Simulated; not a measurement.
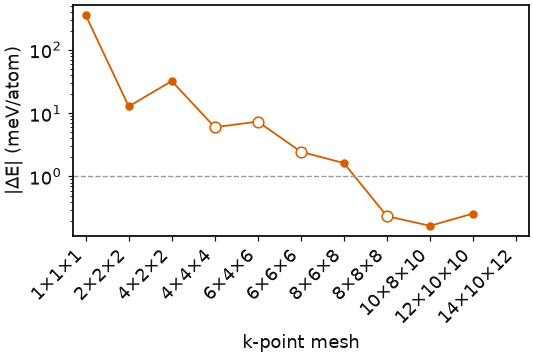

One cell, run at 11 values of the k-point mesh.
The run: AlCu$_{3}$ (Pmmn, 8 atoms in the cell), by DFT PBE, scalar-relativistic, plane waves, PAW; cutoff 420 eV, Gaussian smearing of 0.1 eV.
ΔE is the free energy less its value at the densest setting, 14×10×12.
Dashed lines or grey bands mark the tolerance: 1 meV/atom.
On logarithmic panels, open markers lie below the reference value and filled ones above.

Question: What is enough for the free energy to 1 meV/atom?

Answer: The free energy is within 1 meV/atom of the densest setting's value from 8×8×8 on. It is off by 360 meV/atom at 1×1×1, 6 meV/atom at 4×4×4 and 1.6 meV/atom at 8×6×8. The system is metallic at this level.

Timing: 11 timed runs behind this (PBE single point) took 1.7 s to 1.8 min of wall time each (median 24 s), on 2 threads of Intel Xeon at 2.5 GHz (Skylake/Cascade Lake) or Intel Xeon at 2.7 GHz. Shared hosts; development build.
